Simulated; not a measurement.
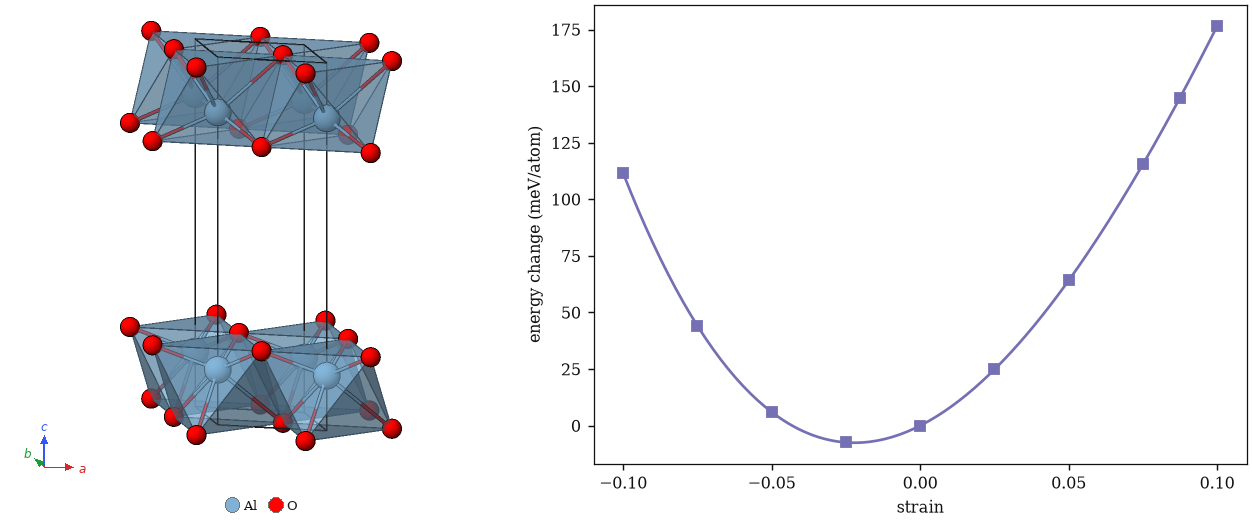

The picture above shows the energy change against strain for Al₂O₃, space group P-6m2 (No. 187). The cell is drawn beside the plot.

Structure:
```
CELL_PARAMETERS angstrom
2.88432 0.00000 0.00000
-1.44216 2.49790 0.00000
0.00000 0.00000 9.33675
ATOMIC_POSITIONS crystal
Al 0.00000 0.00000 0.14999
Al 0.00000 0.00000 0.85001
O 0.33333 0.66667 0.22232
O 0.66667 0.33333 0.00000
O 0.33333 0.66667 0.77768
```

Method: homogeneous strain of a crystal along one Voigt pattern with engineering shear, fractional coordinates fixed, by plane-wave density functional theory with PAW datasets, free energies less that of the undisturbed cell, pressure positive in compression; scalar-relativistic. Level: LDA, no spin polarisation.

- wave cutoff: 420 eV
- k mesh: 12×12×4
- occupations: Gaussian
- smearing width: 0.05 eV
- k shift: (0, 0, 0) (mesh steps)
- start: as given
- strain pattern: (1, 0, 0, 0, 0, 0) (xx yy zz yz xz xy with engineering shear)

From this curve and the settings, what does the calculation give for the tensile stress summed over the strain pattern, pressure and gap on the k mesh at the same points?

The tensile stress summed over the strain pattern rises from −39.8 GPa at strain −0.1000 to 31.1 GPa at 0.1000, and changes sign near −0.022. The pressure falls from 14.6 GPa at strain −0.1000 to −17.8 GPa at 0.1000, and changes sign near −0.040. The gap on the k mesh stays open and runs from 5.806 eV at strain −0.1000 to 3.511 eV at 0.1000.

```json
{"strain": "-0.1000", "tensile stress summed over the strain pattern (GPa)": "-39.8", "pressure (GPa)": "14.6", "gap on the k mesh (eV)": "5.806"}
{"strain": "-0.0750", "tensile stress summed over the strain pattern (GPa)": "-24.7", "pressure (GPa)": "7.8", "gap on the k mesh (eV)": "5.737"}
{"strain": "-0.0500", "tensile stress summed over the strain pattern (GPa)": "-11.9", "pressure (GPa)": "2.0", "gap on the k mesh (eV)": "5.426"}
{"strain": "-0.0250", "tensile stress summed over the strain pattern (GPa)": "-1.1", "pressure (GPa)": "-2.8", "gap on the k mesh (eV)": "5.096"}
{"strain": "0.0000", "tensile stress summed over the strain pattern (GPa)": "7.9", "pressure (GPa)": "-7.0", "gap on the k mesh (eV)": "4.764"}
{"strain": "0.0250", "tensile stress summed over the strain pattern (GPa)": "15.5", "pressure (GPa)": "-10.4", "gap on the k mesh (eV)": "4.430"}
{"strain": "0.0500", "tensile stress summed over the strain pattern (GPa)": "21.8", "pressure (GPa)": "-13.3", "gap on the k mesh (eV)": "4.108"}
{"strain": "0.0750", "tensile stress summed over the strain pattern (GPa)": "26.9", "pressure (GPa)": "-15.8", "gap on the k mesh (eV)": "3.802"}
{"strain": "0.0875", "tensile stress summed over the strain pattern (GPa)": "29.1", "pressure (GPa)": "-16.8", "gap on the k mesh (eV)": "3.656"}
{"strain": "0.1000", "tensile stress summed over the strain pattern (GPa)": "31.1", "pressure (GPa)": "-17.8", "gap on the k mesh (eV)": "3.511"}
```

Caveats: reference crystal is not relaxed.

Timing: 10 of the runs behind this (LDA single point; inputs of 5 atoms) needed 19 to 41 s of wall time each (median 28 s), on one thread of Intel Xeon at 2.5 GHz (Skylake/Cascade Lake). Launch command: `dft run input.yaml --threads 1 --pin off --max-ram 2560MiB --backend cpu --events-out ev --progress --plain --runs-dir out`. The hosts were shared with other jobs. The program was a development build.
